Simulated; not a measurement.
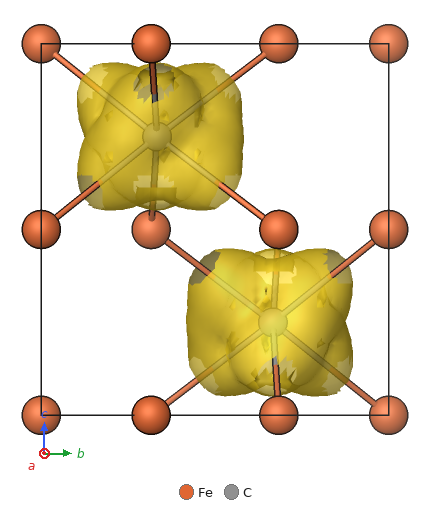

The picture shows: Fe$_{3}$C. Bonding charge density, ρ(crystal) − Σ ρ(neutral atoms): yellow surfaces at +0.05, none at −0.05 e/Å³, in the conventional cell seen along the a axis (the regions close to the nuclei are left out). Cores are masked to 0.9 Å (Fe) and 0.6 Å (C).

Space group P6_322; not relaxed (largest force 0.3 eV/Å); the calculation finds a residual pressure of about −3 GPa at this fixed cell; spin-polarised. Net moment 11.8 μB in the 8-atom cell of the calculation; other magnetic orders weren't tried. The cell comes from a database of computed structures, not from a measurement.

Level of theory: DFT PBE, scalar-relativistic, plane waves, PAW.

Core electrons are frozen (PAW), so the fields are smoothed inside the atomic spheres.

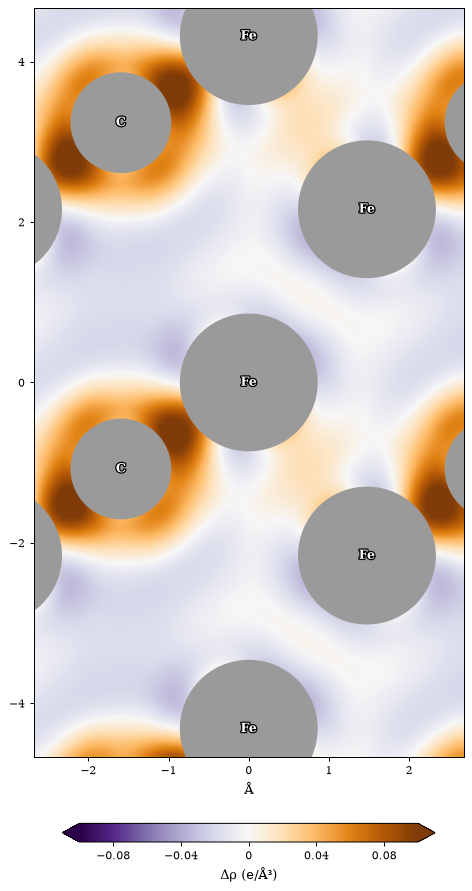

The same field as a map on the (010) plane of the conventional cell, with grey discs over the atomic cores.

### Where does charge go when the atoms form this crystal?

C–Fe (1.93 Å): Δρ is +0.1 e/Å³ at the midpoint, with a peak of 0.12 e/Å³ 0.8 Å from C: a build-up of bond charge.
Fe–Fe (2.55 Å): Δρ is +0.02 e/Å³ at the midpoint.
Over the whole cell, outside the masked cores, the largest gain, 0.12 e/Å³, lies 0.8 Å from a carbon nucleus and 1.1 Å from an iron one, and the largest loss lies at the edge of the masked core of Fe.
The rearranged charge, half the integral of |Δρ|, is about 0.13 e an atom.

### Does the calculation give a gap?

It is a metal at this level of theory.

The run took 3.5 min on 2 threads of Arm Neoverse N1, on a shared host, peak memory 0.76 GiB.
